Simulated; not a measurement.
```yaml
crystal:
  lattice:
    - [1.63952, -8.51920, 0.00000]
    - [6.55808, 5.67946, 0.00000]
    - [0.00000, 0.00000, 12.79282]
  atoms:
    - { symbol: Fe, position: [0.90476, 0.52381, 0.24984] }
    - { symbol: W, position: [0.46763, 0.38024, 0.24984] }
    - { symbol: W, position: [0.04834, 0.23025, 0.24984] }
    - { symbol: W, position: [0.75612, 0.81344, 0.24984] }
    - { symbol: W, position: [0.34303, 0.67245, 0.24984] }
    - { symbol: W, position: [0.61513, 0.08554, 0.24984] }
    - { symbol: W, position: [0.19832, 0.96095, 0.24984] }
    - { symbol: W, position: [0.66692, 0.33345, 0.75016] }
    - { symbol: W, position: [0.23810, 0.19048, 0.75016] }
    - { symbol: W, position: [0.80962, 0.04785, 0.75016] }
    - { symbol: W, position: [0.52395, 0.61896, 0.75016] }
    - { symbol: W, position: [0.09512, 0.47633, 0.75016] }
    - { symbol: W, position: [0.38072, 0.90462, 0.75016] }
    - { symbol: W, position: [0.95224, 0.76165, 0.75016] }
    - { symbol: Se, position: [0.67431, 0.33901, 0.37329] }
    - { symbol: Se, position: [0.23810, 0.19048, 0.38530] }
    - { symbol: Se, position: [0.81060, 0.04916, 0.38356] }
    - { symbol: Se, position: [0.52428, 0.61797, 0.38356] }
    - { symbol: Se, position: [0.08956, 0.47815, 0.37329] }
    - { symbol: Se, position: [0.37941, 0.90429, 0.38356] }
    - { symbol: Se, position: [0.95042, 0.75427, 0.37329] }
    - { symbol: Se, position: [0.90476, 0.52381, 0.88195] }
    - { symbol: Se, position: [0.47644, 0.38080, 0.88191] }
    - { symbol: Se, position: [0.04777, 0.23850, 0.88191] }
    - { symbol: Se, position: [0.76218, 0.80972, 0.88192] }
    - { symbol: Se, position: [0.33325, 0.66639, 0.88192] }
    - { symbol: Se, position: [0.61886, 0.09533, 0.88192] }
    - { symbol: Se, position: [0.19007, 0.95213, 0.88191] }
    - { symbol: Se, position: [0.67431, 0.33902, 0.12639] }
    - { symbol: Se, position: [0.23810, 0.19048, 0.11437] }
    - { symbol: Se, position: [0.81060, 0.04916, 0.11611] }
    - { symbol: Se, position: [0.52428, 0.61797, 0.11611] }
    - { symbol: Se, position: [0.08956, 0.47815, 0.12639] }
    - { symbol: Se, position: [0.37941, 0.90429, 0.11611] }
    - { symbol: Se, position: [0.95042, 0.75426, 0.12639] }
    - { symbol: Se, position: [0.90476, 0.52381, 0.61838] }
    - { symbol: Se, position: [0.47645, 0.38080, 0.61842] }
    - { symbol: Se, position: [0.04777, 0.23850, 0.61842] }
    - { symbol: Se, position: [0.76218, 0.80971, 0.61841] }
    - { symbol: Se, position: [0.33325, 0.66639, 0.61841] }
    - { symbol: Se, position: [0.61886, 0.09533, 0.61841] }
    - { symbol: Se, position: [0.19007, 0.95212, 0.61842] }
```

Spin-polarised.

Theory: DFT PBE+D3(BJ), scalar-relativistic, plane waves, PAW.

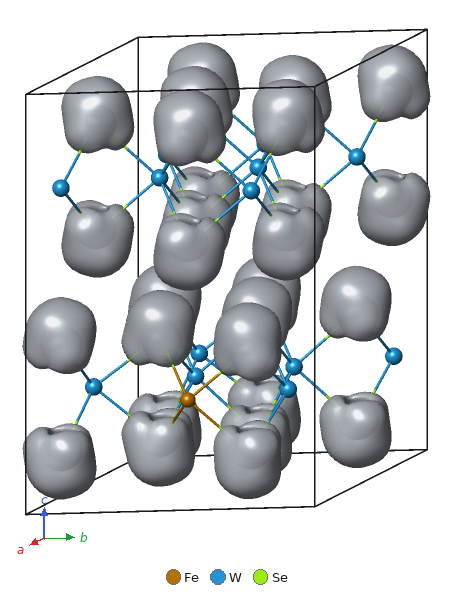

FeW₁₃Se₂₈ (cell with a defect). Isosurface of the electron localisation function at 0.7 (grey), seen slightly off an axis. Only the valence region is drawn (cores and ρ < 0.01 e/Å³ removed). Sticks mark near contacts.

Q: Describe the localisation domains.

A: The surface consists of 28 regions wrapped around Se (the valence shell of each), counted in one cell of 42 atoms. Regions shared between cells count once.

Values along some short contacts:
Fe–Se (2.42 Å): the ELF is about 0.55 at the midpoint. W–Se (2.52 Å): the ELF is about 0.50 at the midpoint.

Q: Which magnetic arrangement did the calculation end in?

A: A single local moment; site moments Fe: +1.5 μB in one cell of 42 atoms, with smaller moments on other sites: W (up to +0.06 μB).

Timing: the PBE+D3(BJ) relaxation behind this (42 atoms in its input) took 4.7 min of wall time on 4 threads of Intel Xeon 6975P-C (Granite Rapids), with a peak memory of 6 GiB. Command: `dft run input.yaml --threads 4 --pin off --max-ram 10240MiB --backend cpu --events-out ev --progress --plain --runs-dir out`. The host was shared, and the program was a development build.
